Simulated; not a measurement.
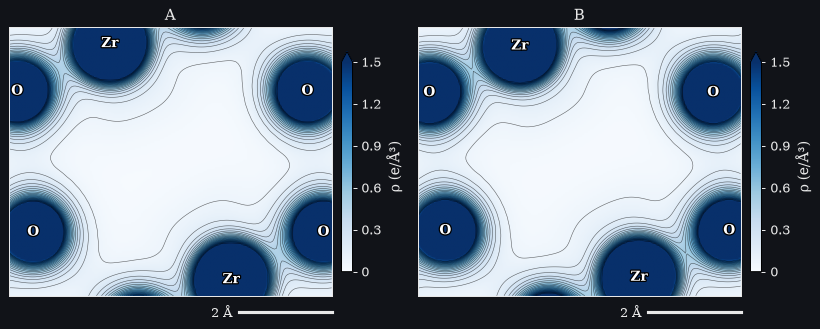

ZrO$_{2}$. The valence electron density of two cells that differ in size and shape, on the (001) plane of each (indices in the axes of the calculation cell), at one length scale and on one colour scale: A has 15.3 Å³ an atom and B 14.3.

The calculation used an electronic-structure code, DFT PBEsol, scalar-relativistic, plane waves, PAW.

Core electrons are frozen (PAW), and the valence fields are smoothed inside the atomic spheres.

The larger cell:

```yaml
crystal:
  lattice:
    - [-2.05284, 1.99946, 5.57315]
    - [2.05284, -1.99946, 5.57315]
    - [2.05284, 1.99946, -5.57315]
  atoms:
    - { symbol: Zr, position: [0.00000, 0.00000, 0.00000] }
    - { symbol: Zr, position: [0.75000, 0.25000, 0.50000] }
    - { symbol: O, position: [0.79860, 0.79860, 0.00000] }
    - { symbol: O, position: [0.20140, 0.20140, 0.00000] }
    - { symbol: O, position: [0.95140, 0.45140, 0.50000] }
    - { symbol: O, position: [0.54860, 0.04860, 0.50000] }
```

The smaller cell: a = 6.130 Å, b = 6.130 Å, c = 6.130 Å, α = 142.45°, β = 141.93°, γ = 54.55°.

**What changes from the larger cell to the smaller?**

From the larger cell to the smaller, one Zr–O contact goes from 2.24 to 2.19 Å, and the density at its midpoint from 0.48 to 0.54 e/Å³; the pressure goes from −12 to −1.8 GPa; the Kohn–Sham gap goes from 3.7 eV to 4.0 eV.

Time and hardware: of two timed runs behind this (PBEsol single point; inputs of 6 atoms), the shorter needed 25 s of wall time and the longer 27 s, on 2 threads of Arm Neoverse N1. Launch command: `dft run input.yaml --threads 2 --pin off --max-ram 4096MiB --backend cpu --events-out ev --progress --plain --runs-dir out`. The hosts were shared, so the times are rough. The program was a development build.
